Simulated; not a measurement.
Given this structure:

```
CELL_PARAMETERS angstrom
3.79001 0.00000 0.00000
0.00000 3.79001 0.00000
0.00000 0.00000 5.35988
ATOMIC_POSITIONS crystal
Co 0.00000 0.00000 0.00000
Si 0.00000 0.50000 0.77799
Si 0.00000 0.50000 0.27799
Co 0.50000 0.50000 0.50000
Si 0.50000 0.00000 0.27799
Si 0.50000 0.00000 0.77799
```

Say what kind of structure these coordinates give.

Chemical formula CoSi2. Space group: I4mm (No. 107). Lattice: body-centred tetragonal. In the cell are 2 Co, 4 Si, which makes 2 formula units. The polyhedra are CoSi8 cubes; they share edges. Co bonds to eight Si in a distorted cubic arrangement at 2.24 to 2.41 Å. Each Si has four Co in a distorted tetrahedral arrangement at 2.24 to 2.41 Å. The bonds build a three-dimensional framework.

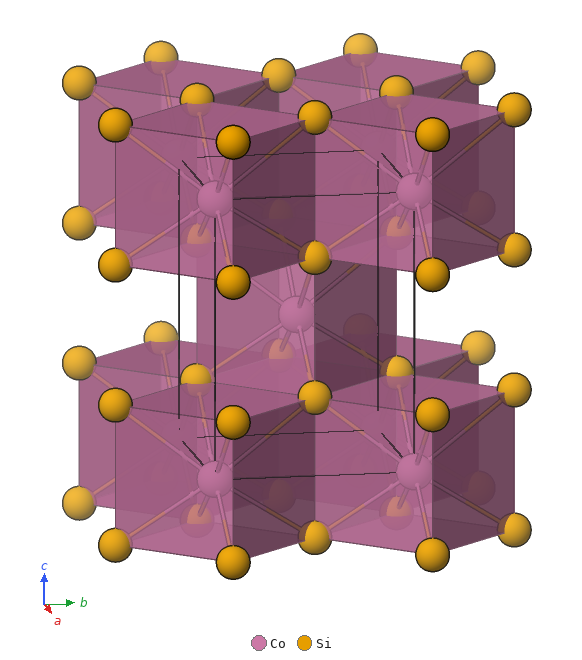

A polyhedral picture of a crystal structure, seen slightly off an axis. The edges of the conventional unit cell are marked. Some atoms of the next cells are drawn as well.

The initial geometry was a structure as deposited in the Crystallography Open Database. The cell was then strained or its atoms displaced on purpose. It was run through an electronic-structure code as a DFT input.

At this level of theory the run's own cell isn't at rest (force components up to 1.7 eV/Å), so its distances can differ from those at equilibrium, the more so the softer the solid.

The PBE single point behind this (3 atoms in its input) took 16 s of wall time on one thread of AMD EPYC 7R43 (Zen 3), with a peak memory of 0.59 GiB. Command: `dft run input.yaml --threads 1 --pin off --max-ram 2560MiB --backend cpu --events-out ev --progress --plain --runs-dir out`. The host was shared with other jobs. The program was a development build.
